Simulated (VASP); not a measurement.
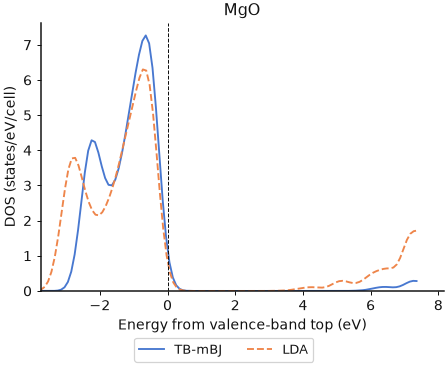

Total densities of states of wurtzite MgO, space group P6_3mc (No. 186), 4 atoms in the cell (a = 3.299 Å, c = 5.012 Å (hexagonal axes)), by two methods on the same cell. The DOS curves are built from the levels of the k mesh with Gaussians 0.55 eV wide, which also blur the band edges; ripples of that width can come from the mesh. Each is counted from its own valence-band top.

Q: What changes from one method to the other?

A: TB-mBJ gives a gap of 5.71 eV and LDA gives a gap of 3.39 eV.

Settings. TB-mBJ: VASP PAW PBE potentials, release 64 (Mg, O), no spin polarisation, no spin-orbit coupling, 9×9×6 k mesh, 520 eV cutoff, Gaussian smearing of 0.03 eV (VASP 6.6.1). LDA: VASP PAW LDA potentials, release 64 (Mg, O), no spin polarisation, no spin-orbit coupling, 9×9×6 k mesh, 520 eV cutoff, Gaussian smearing of 0.03 eV (VASP 6.6.1).

Gaps are the smallest over all k points computed. The usual form of MgO is rocksalt. The cell was relaxed beforehand with PBEsol. TB-mBJ: the PAW data sets were made with another functional. TB-mBJ: this is a model potential built to give gaps, with no total energy. LDA, GGA and most meta-GGA functionals understate gaps.

Wall time of the runs with 4 atoms in the input: LDA band structure, 2.2 min; TB-mBJ band structure, 7.2 min. They ran on one MPI rank of Intel Xeon Platinum 8375C (Ice Lake). Launch command: `mpirun -np 1 vasp_std > vasp.out`. This isn't a like-for-like benchmark. The hosts were shared with other jobs.
